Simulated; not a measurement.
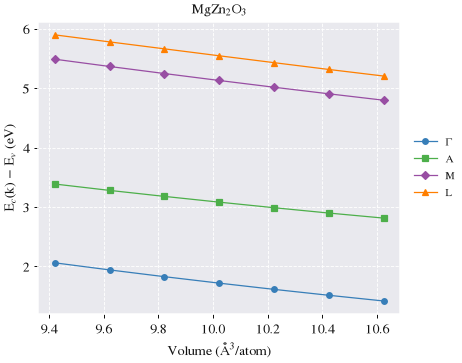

Lowest conduction level at each named k point, counted from the valence-band top at Γ.

System: MgZn₂O₃, space group P-3m1 (No. 164), 6 atoms in the cell. The cell is scaled at fixed shape and fractional positions. At 10.02 Å³/atom, a = 3.053 Å, c = 7.452 Å (hexagonal axes). Computed with an electronic-structure code: PBE, built-in PAW, no spin polarisation, no spin-orbit coupling, 10×10×4 k mesh, 420 eV cutoff, Fermi-Dirac smearing of 0.05 eV.

Q: How does each level move from 9.42 Å³/atom to 10.62 Å³/atom?

A: Γ falls by 0.64 eV, A falls by 0.58 eV, M falls by 0.69 eV and L falls by 0.69 eV.

Q: Which of these conduction levels is lowest, and does that change?

A: The lowest is the one at Γ, over the whole range, so among these points the gap stays direct.

Q: What are the deformation potentials dE/d ln V?

A: Straight lines against ln V have slopes of −5.4 eV at Γ, −4.8 eV at A, −5.8 eV at M and −5.8 eV at L.

The values:
```
       volume  Γ (eV)  A (eV)  M (eV)  L (eV)
 9.42 Å³/atom    2.06    3.39    5.49    5.90
 9.62 Å³/atom    1.94    3.28    5.37    5.78
 9.82 Å³/atom    1.83    3.18    5.25    5.66
10.02 Å³/atom    1.72    3.08    5.13    5.55
10.22 Å³/atom    1.61    2.99    5.02    5.43
10.42 Å³/atom    1.51    2.90    4.91    5.32
10.62 Å³/atom    1.42    2.81    4.80    5.21
```

LDA, GGA and most meta-GGA functionals understate gaps. The cell comes from a database of computed structures, and whether it is the stable form of this composition wasn't checked. The mesh misses K and H, where a smaller gap can lie.

Run times: 7 timed runs behind this (PBE single point; inputs of 6 atoms) took 1.4 to 1.9 s of wall time each (median 1.6 s), on 2 threads of AMD EPYC 9B14 (Zen 4). Launch command: `dft run input.yaml --threads 2 --pin off --max-ram 5120MiB --backend cpu --events-out ev --progress --plain --runs-dir out`. The hosts were shared, and the program was a development build.
